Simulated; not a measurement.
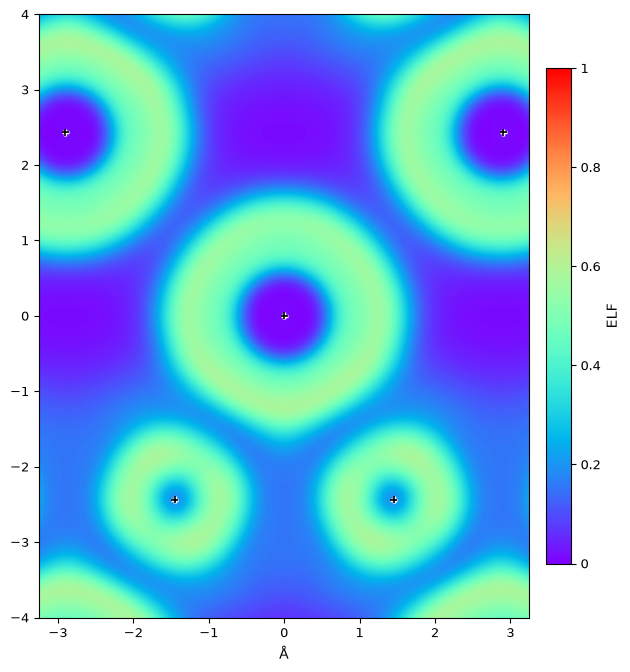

The ELF on a plane through atoms (crosses mark nuclei in the plane).

Level of theory: DFT r2SCAN, scalar-relativistic, plane waves, PAW.

Candidates:
A. TePd, a = 4.22 Å, b = 4.22 Å, c = 5.81 Å, α = 90.00°, β = 90.00°, γ = 120.00°. Space group P6₃/mmc; changed on purpose from its base cell (volume × 1.03, shape and atoms relaxed); computed pressure about −3 GPa in this cell.
B. Li₂S, a = 5.87 Å, b = 5.87 Å, c = 5.87 Å, α = 90.00°, β = 90.00°, γ = 90.00°. Space group Fm-3m; changed on purpose from its base cell (volume × 1.10); computed pressure about −3 GPa in this cell.
C. Pt, a = 3.17 Å, b = 3.17 Å, c = 3.26 Å, α = 90.00°, β = 90.00°, γ = 90.00°. Space group I4/mmm; a structure from a database of computed crystals, not necessarily the ambient phase; changed on purpose from its base cell (strain +0.000 along x and y, +0.030 along z, atoms carried along); computed pressure about −13 GPa in this cell.

Q: Which candidate gave the map?

A: Candidate A: TePd on the (110) plane of the conventional cell, which holds Te and Pd. Te–Pd (2.84 Å): the ELF is about 0.40 at the midpoint and 0.20 at its lowest between the atoms (no localised pair shows between them).

Wall time of the runs: r2SCAN single point (2 runs), 6 to 65 s each on one thread of Intel Xeon at 2.5 GHz (Skylake/Cascade Lake); r2SCAN fixed-volume relaxation (4 atoms), 2.2 min on one thread of Arm Neoverse V2. Each time covers all that its run computed. The hosts were shared, so the times are rough. The program was a development build.
